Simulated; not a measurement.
# Two runs on Au

System: Au (I4/mmm, 2 atoms in the cell).
Method of the first run: DFT r2SCAN, scalar-relativistic, plane waves, PAW, no spin polarisation.

The structure derives from a Materials Project entry. Text and figures count atoms from 1; the logs count them from 0 in places.

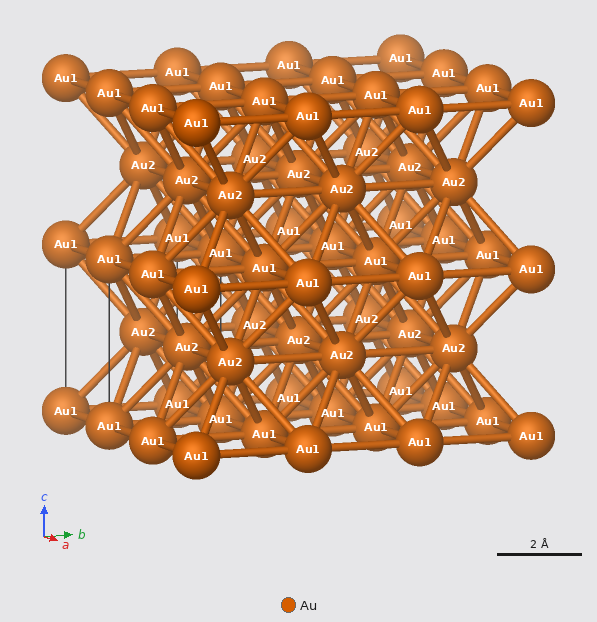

**Figure 1.** The starting structure (ball-and-stick view of the reduced cell, repeated 3 × 3 × 2, seen slightly off an axis; atoms are numbered from 1 in the order of the input).

Input, the first run:
```yaml
crystal:
  lattice:
    - [4.0065530061, 0.0, 0.0]
    - [0.0, 4.0065530061, 0.0]
    - [-2.0032765031, 0.0, 2.1351772885]
  atoms:
    - { symbol: Au, position: [0.0, 0.0, 0.0] }
    - { symbol: Au, position: [0.5, 0.5, 0.0] }
basis:
  ecutwfc: 500
kpoints:
  mp_grid: { grid: [9, 9, 16] }
hamiltonian:
  xc: r2scan
scf:
  occupations: { method: gaussian, width: 0.1 }
output:
  forces: true
  stress: true
  eigenvalues: true
relax:
  adjacent_minimum: "off"
  f_tol: 0.01
  max_steps: 50
  cell: { fix: [a, b, gamma], stress_tol: 0.1 }
```

Command:
```bash
dft run input.yaml --threads 8 --pin off --max-ram 20480MiB --backend cpu --events-out ev --progress --plain --runs-dir out
```

Hardware: 8 threads of Intel Xeon @ 2.50GHz (Skylake/Cascade Lake), 189 GiB of memory available, shared host.

Output, shortened to warnings, some set-up lines, iterations and results (the first run):
```
Warning: crystal.symmetry: narrowed to the stabiliser of the k-point mesh — unitary ops 16 → 8; excluded 8 operations that carry a point of the 9×9×16 mesh (shift [0, 0, 0]) off the mesh (the run samples exactly the mesh kpoints.mp_grid names, as under crystal.symmetry.detect: false, and its converged state has the mesh's symmetry, not the crystal's; ε∞, the Born charges and the force constants …
Basis set: ecut = 500 eV, 883 PW (Γ), exchange–correlation on 120×120×96 points (64 copies of the dense FFT grid, shifted against one another)
Symmetry: 8 space group operations
k-points: 365 of 1296
Initial density: superposition of atomic densities (neutral atoms: chi_scale 0, normalization atom), corrected by the library's trained network
[...]
SCF iter   1: F=—  HF=-26327.011730 eV  |F-HF|=—  |Δ(HF+E_count)|=         —  Δρ=1.44e-2  dr2=7.11e-2  dr2_τ=6.51e-3  ethr=1.77e-3  ⟨swp⟩=4.8  Hψ=31613  notcnv=0
SCF iter   2: F=—  HF=-26326.997229 eV  |F-HF|=—  |Δ(HF+E_count)|=   1.45e-2  Δρ=5.86e-3  dr2=1.09e-2  dr2_τ=1.95e-3  ethr=1.87e-4  ⟨swp⟩=2.1  Hψ=14137  notcnv=0  defer=5
SCF iter   3: F=—  HF=-26326.997695 eV  |F-HF|=—  |Δ(HF+E_count)|=   4.66e-4  Δρ=2.06e-3  dr2=1.14e-3  dr2_τ=5.17e-5  ethr=2.87e-5  ⟨swp⟩=2.0  Hψ=11369  notcnv=0  defer=5
SCF iter   4: F=—  HF=-26326.998087 eV  |F-HF|=—  |Δ(HF+E_count)|=   3.92e-4  Δρ=5.98e-4  dr2=8.00e-5  dr2_τ=6.77e-6  ethr=3.01e-6  ⟨swp⟩=2.0  Hψ=15279  notcnv=0  defer=5
SCF iter   5: F=—  HF=-26326.998120 eV  |F-HF|=—  |Δ(HF+E_count)|=   3.34e-5  Δρ=1.84e-4  dr2=1.32e-5  dr2_τ=6.69e-7  ethr=2.11e-7  ⟨swp⟩=2.2  Hψ=12975  notcnv=0  defer=5
[... 21 lines ...]
SCF iter   3: F=—  HF=-26327.001713 eV  |F-HF|=—  |Δ(HF+E_count)|=   3.43e-4  Δρ=7.79e-6  dr2=8.06e-9  dr2_τ=3.25e-9  ethr=2.05e-9  ⟨swp⟩=2.0  Hψ=12422  notcnv=0
SCF iter   4: F=—  HF=-26327.001713 eV  |F-HF|=—  |Δ(HF+E_count)|=   1.05e-7  Δρ=2.80e-6  dr2=1.30e-9  dr2_τ=1.60e-10  ethr=2.12e-11  ⟨swp⟩=2.0  Hψ=12432  notcnv=0
SCF iter   5: F=-26327.001713 eV  HF=-26327.001713 eV  |F-HF|=1.16e-10  |Δ(HF+E_count)|=   7.43e-9  Δρ=4.54e-7  dr2=2.83e-11  dr2_τ=5.68e-12  ethr=1.00e-12  ⟨swp⟩=3.0  …
SCF 4 converged in 5 iterations: F = -26327.001713 eV  dr2 = 2.83e-11
relax step   4: F+E_penalty+E_count = -26327.00171333 eV  Δ(F+E_penalty+E_count) = -2.874e-4 eV  max|allowed force component| = 9.861e-30 eV/Å  Δτ_max = 0.0000 Å  P = +1.440 …
basis re-selected at this cell: Δ(F+E_penalty+E_count) = -2.874e-4 eV, ΔP = +0.008 GPa vs the last step (what re-selecting the basis moved, of the pressure what is left beyond the Pulay correction that the steps carried, after the strain that the cell walked since its last selection, with what the …
SCF converged after 5 iterations
Free energy (F): -26327.001713 eV
Harris-Foulkes:  -26327.001713 eV  (|F-HF|=1.16e-10)
Internal energy: -26326.998270 eV  (E = F + TS)
E sigma→0 (E₀):  -26326.999992 eV
Entropy (-TS):   -0.003444 eV (-1.722 meV/atom)
Fermi energy:    19.940620 eV
--- Per-component energies (eV) ---
  E_band       = -470.211141
  E_kinetic    = 1210.814778
  E_local      = -3480.921168  (includes V_loc(G=0)·N_el)
  E_nonlocal   = 151.841861
  E_hartree    = 1485.122991
  E_xc         = -436.107796
  E_vxc        = -613.362951  (∫ρ·V_xc dr)
  E_paw        = -19462.515773  (= ΣΔE_a)
  E_vpaw       = -750.674816  (= ΣTr[D̂ρ^β])
  E_aug_tail   = 0.001447  (compensation charges beyond the density's cutoff)
  E_vtau       = 41.843696  (kinetic-family band-sum trace: ∫τ·v_τ [+ j·A + Jᵃ·Aᵃ] dr)
  E_ewald      = -5794.881963
  E_core_change = -0.352647  (= ΣΔE_core)
  E_smearing   = -0.003444  (= −TS)
  E_closure    = 0.000000  (closes the sum)
  Σ components = -26327.001713   (vs F -26327.001713, Δ=0.00e0)
--- Forces (eV/Å), atoms counted from 1 ---
  atom   1  Au    -0.00000000    -0.00000000     0.00000000
  atom   2  Au     0.00000000    -0.00000000     0.00000000
  max |Σ_I F_I| component: 7.10e-30 eV/Å
--- Stress (GPa, compression-positive) ---
        2.089146      -0.000000      -0.047743
       -0.000000       2.256512      -0.000000
       -0.047743      -0.000000      -0.027087
  P = ⅓ Tr σ = 1.4395 GPa (14.395 kbar)
--- Relaxed structure (3 steps of the walk, 3 accepted, 1 SCFs on fresh bases) ---
  F+E_penalty+E_count = -26327.00171333 eV   max|allowed force component| = 9.861e-30 eV/Å   (the final SCF, on the basis selected at the relaxed cell)
  cell:  # Å, volume = 34.7700 Å³
    - [4.0065458621788, 1.0416421909992701e-26, -0.007566039047720756]
    - [1.0529292896168892e-26, 4.0065530061, -9.641521169482833e-18]
    - [-2.007305034225382, -5.138171644591705e-18, 2.169813998528164]
  atoms:
    - { symbol: Au, position: [0.0, 0.0, 0.0] }
[...]
```

The input of the second run differs as follows (lines with − go, lines with + come):
```diff
+  precision: f64
+  eigensolver: { kind: davidson }
+  n_extra_bands: 4
```

Predict how the results change.

Both reach the same energy, so the change doesn't alter the result. The SCF takes 24 iterations over all geometry steps against 23.

Output, shortened to warnings, some set-up lines, iterations and results (the second run):
```
Warning: crystal.symmetry: narrowed to the stabiliser of the k-point mesh — unitary ops 16 → 8; excluded 8 operations that carry a point of the 9×9×16 mesh (shift [0, 0, 0]) off the mesh (the run samples exactly the mesh kpoints.mp_grid names, as under crystal.symmetry.detect: false, and its converged state has the mesh's symmetry, not the crystal's; ε∞, the Born charges and the force constants …
Basis set: ecut = 500 eV, 883 PW (Γ), exchange–correlation on 120×120×96 points (64 copies of the dense FFT grid, shifted against one another)
Symmetry: 8 space group operations
k-points: 365 of 1296
Initial density: superposition of atomic densities (neutral atoms: chi_scale 0, normalization atom), corrected by the library's trained network
[...]
SCF iter   1: F=—  HF=-26327.012086 eV  |F-HF|=—  |Δ(HF+E_count)|=         —  Δρ=1.44e-2  dr2=7.12e-2  dr2_τ=6.53e-3  ethr=1.77e-3  ⟨swp⟩=7.9  Hψ=34338  notcnv=0
SCF iter   2: F=—  HF=-26326.997097 eV  |F-HF|=—  |Δ(HF+E_count)|=   1.50e-2  Δρ=5.93e-3  dr2=1.11e-2  dr2_τ=2.00e-3  ethr=1.87e-4  ⟨swp⟩=3.2  Hψ=17384  notcnv=0  defer=34
SCF iter   3: F=—  HF=-26326.997682 eV  |F-HF|=—  |Δ(HF+E_count)|=   5.85e-4  Δρ=2.01e-3  dr2=1.09e-3  dr2_τ=6.43e-5  ethr=2.85e-6  ⟨swp⟩=2.0  Hψ=34142  notcnv=0
SCF iter   4: F=—  HF=-26326.998077 eV  |F-HF|=—  |Δ(HF+E_count)|=   3.96e-4  Δρ=5.42e-4  dr2=6.30e-5  dr2_τ=3.74e-6  ethr=2.85e-6  ⟨swp⟩=3.0  Hψ=19662  notcnv=0  defer=1
SCF iter   5: F=—  HF=-26326.998120 eV  |F-HF|=—  |Δ(HF+E_count)|=   4.26e-5  Δρ=1.57e-4  dr2=8.97e-6  dr2_τ=2.67e-7  ethr=1.66e-7  ⟨swp⟩=3.0  Hψ=19320  notcnv=0  defer=1
[... 22 lines ...]
SCF iter   3: F=—  HF=-26327.001713 eV  |F-HF|=—  |Δ(HF+E_count)|=   3.43e-4  Δρ=7.62e-6  dr2=7.29e-9  dr2_τ=2.79e-9  ethr=1.95e-11  ⟨swp⟩=2.4  Hψ=34897  notcnv=0
SCF iter   4: F=—  HF=-26327.001713 eV  |F-HF|=—  |Δ(HF+E_count)|=   1.02e-7  Δρ=2.38e-6  dr2=9.58e-10  dr2_τ=1.35e-10  ethr=1.92e-11  ⟨swp⟩=3.0  Hψ=19389  notcnv=0
SCF iter   5: F=-26327.001713 eV  HF=-26327.001713 eV  |F-HF|=1.24e-10  |Δ(HF+E_count)|=   5.05e-9  Δρ=4.09e-7  dr2=2.21e-11  dr2_τ=3.75e-12  ethr=2.52e-12  ⟨swp⟩=3.0  …
SCF 4 converged in 5 iterations: F = -26327.001713 eV  dr2 = 2.21e-11
relax step   4: F+E_penalty+E_count = -26327.00171332 eV  Δ(F+E_penalty+E_count) = -2.874e-4 eV  max|allowed force component| = 2.524e-29 eV/Å  Δτ_max = 0.0000 Å  P = +1.440 …
basis re-selected at this cell: Δ(F+E_penalty+E_count) = -2.874e-4 eV, ΔP = +0.008 GPa vs the last step (what re-selecting the basis moved, of the pressure what is left beyond the Pulay correction that the steps carried, after the strain that the cell walked since its last selection, with what the …
SCF converged after 5 iterations
Free energy (F): -26327.001713 eV
Harris-Foulkes:  -26327.001713 eV  (|F-HF|=1.24e-10)
Internal energy: -26326.998270 eV  (E = F + TS)
E sigma→0 (E₀):  -26326.999991 eV
Entropy (-TS):   -0.003444 eV (-1.722 meV/atom)
Fermi energy:    19.940676 eV
--- Per-component energies (eV) ---
  E_band       = -470.209388
  E_kinetic    = 1210.814866
  E_local      = -3480.914985  (includes V_loc(G=0)·N_el)
  E_nonlocal   = 151.841860
  E_hartree    = 1485.120796
  E_xc         = -436.107838
  E_vxc        = -613.363013  (∫ρ·V_xc dr)
  E_paw        = -19462.515778  (= ΣΔE_a)
  E_vpaw       = -750.674819  (= ΣTr[D̂ρ^β])
  E_aug_tail   = 0.001447  (compensation charges beyond the density's cutoff)
  E_vtau       = 41.843698  (kinetic-family band-sum trace: ∫τ·v_τ [+ j·A + Jᵃ·Aᵃ] dr)
  E_ewald      = -5794.885992
  E_core_change = -0.352647  (= ΣΔE_core)
  E_smearing   = -0.003444  (= −TS)
  E_closure    = -0.000000  (closes the sum)
  Σ components = -26327.001713   (vs F -26327.001713, Δ=0.00e0)
--- Forces (eV/Å), atoms counted from 1 ---
  atom   1  Au    -0.00000000     0.00000000     0.00000000
  atom   2  Au    -0.00000000    -0.00000000     0.00000000
  max |Σ_I F_I| component: 7.89e-29 eV/Å
--- Stress (GPa, compression-positive) ---
        2.089479      -0.000000      -0.047761
       -0.000000       2.256810      -0.000000
       -0.047761      -0.000000      -0.026759
  P = ⅓ Tr σ = 1.4398 GPa (14.398 kbar)
--- Relaxed structure (3 steps of the walk, 3 accepted, 1 SCFs on fresh bases) ---
  F+E_penalty+E_count = -26327.00171332 eV   max|allowed force component| = 2.524e-29 eV/Å   (the final SCF, on the basis selected at the relaxed cell)
  cell:  # Å, volume = 34.7699 Å³
    - [4.006545864323076, 1.0416421915567497e-26, -0.007564903475192025]
    - [1.0529276585843581e-26, 4.0065530061, -9.64012720668594e-18]
    - [-2.0073044301267737, -5.137428772177336e-18, 2.1698089699419953]
  atoms:
    - { symbol: Au, position: [0.0, 0.0, 0.0] }
[...]
```

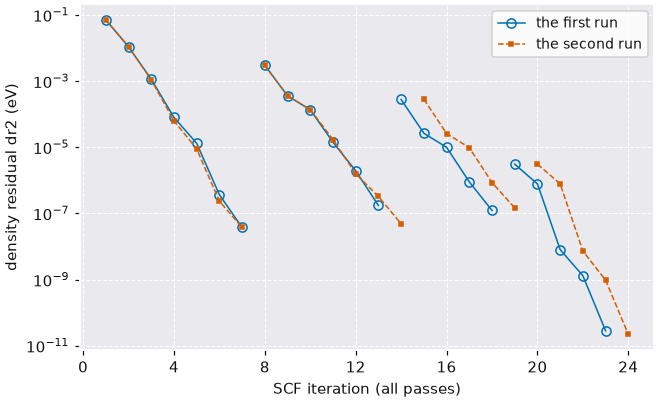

**Figure 2.** Convergence of the two runs: density residual dr2 against the SCF iteration. A break in a curve parts two SCF passes. The first run takes 23 iterations in all, and the second run takes 24.

The two runs side by side:

```tsv
quantity	the first run	the second run
outcome	converged	converged
free energy per atom (eV)	−13163.5009	−13163.5009
energy per atom, smearing taken to zero (eV)	−13163.5000	−13163.5000
gap on the mesh (eV)	0.00	0.00
pressure (GPa)	1.44	1.44
largest force (eV/Å)	0.000	0.000
SCF iterations	23	24
irreducible k-points	365	365
wall time (shared host)	83 s	80 s
```

For both runs: Warnings: the k-point mesh lowers the symmetry that the run can use. Spin–orbit coupling is left out, which matters for Au.
